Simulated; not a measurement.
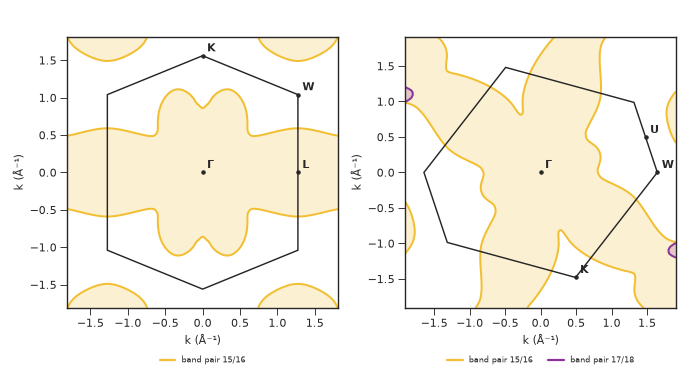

VH2 in space group Fm-3m: cuts through the Fermi surface in the plane through Γ, L and W and the plane through Γ, W and U, filled states shaded.

Level of theory: DFT PBE, spin-orbit coupling, plane waves, PAW; levels and slopes on a dense k mesh at the converged density. Non-magnetic. With an inversion centre and no moment every band is doubly degenerate; a pair is shown and named once. Mesh 28×28×28, interpolated with the band slopes. Cell and positions as given, without relaxation (residual pressure −7 GPa).

### At which labelled points is each band filled?

```json
{"band": "band pair 15/16", "Γ": "filled", "L": "filled", "W": "empty"}
{"band": "band pair 17/18", "Γ": "empty", "L": "empty", "W": "empty"}
```

### What are the full three-dimensional sheets?

Band pair 15/16: a sheet that is open in all directions, neither an electron nor a hole pocket (the band is filled at Γ and L and empty at X and W); mean Fermi speed 3.4 × 10⁵ m/s; weight V (78 %) and H (22 %).
Band pair 17/18: six electron pockets on the Γ–X line (each 0.12 % of the zone); weight V (78 %) and H (22 %).
Weights are shares of the states' density in the atoms' Voronoi cells.

Necks and pockets thinner than about two mesh steps aren't resolved, so separate pockets may in truth be joined.

Time and hardware: the run behind this (3 atoms in its input) took 18 s on one thread of AMD EPYC 9R45 (Zen 5), with a peak memory of 0.61 GiB. Command: `dft run input.yaml --threads 1 --pin off --max-ram 3072MiB --backend cpu --events-out ev --progress --plain --runs-dir out`. The host was shared, so the time is rough. The program was a development build.
